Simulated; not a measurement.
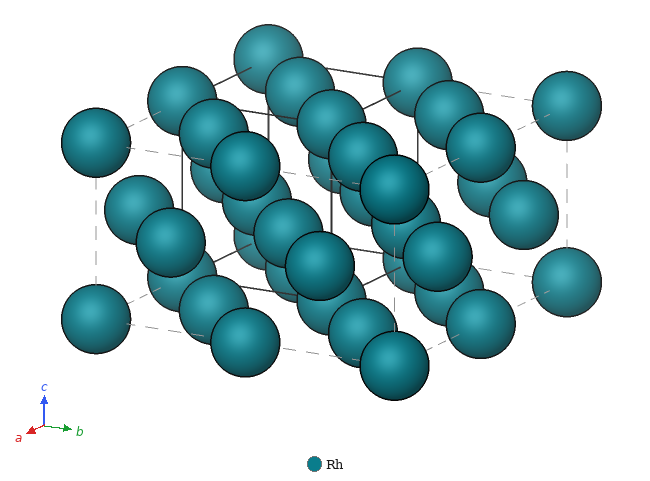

View from a general direction, drawn as a spheres-only model. The drawn cell (a repeat of the simulation cell) (solid box) is repeated to 2×2×1 cells. Cell: a = 3.846 Å, b = 3.782 Å, c = 4.042 Å, α = 90.00°, β = 90.00°, γ = 90.00°.

- The element is rhodium.
- Strictly the space group is Fmmm (No. 69, within 0.01 Å). It is a distorted form of a face-centred cubic structure, space group Fm-3m (No. 225) within 0.25 Å: face-centred cubic (Cu type).
- The cell holds four atoms.
- Rh is coordinated by twelve Rh in a cuboctahedral arrangement at about 2.7 to 2.8 Å.

It goes back to a structure as deposited in the Crystallography Open Database. The cell was then strained or its atoms displaced on purpose. It was run through an electronic-structure code as a DFT input.

At this level of theory the cell isn't at rest (stretched, at -20 GPa), so its distances can differ from those at equilibrium, the more so the softer the solid.

The PBEsol single point behind this took 5.1 s of wall time on one thread (processor not recorded). The program was a development build.
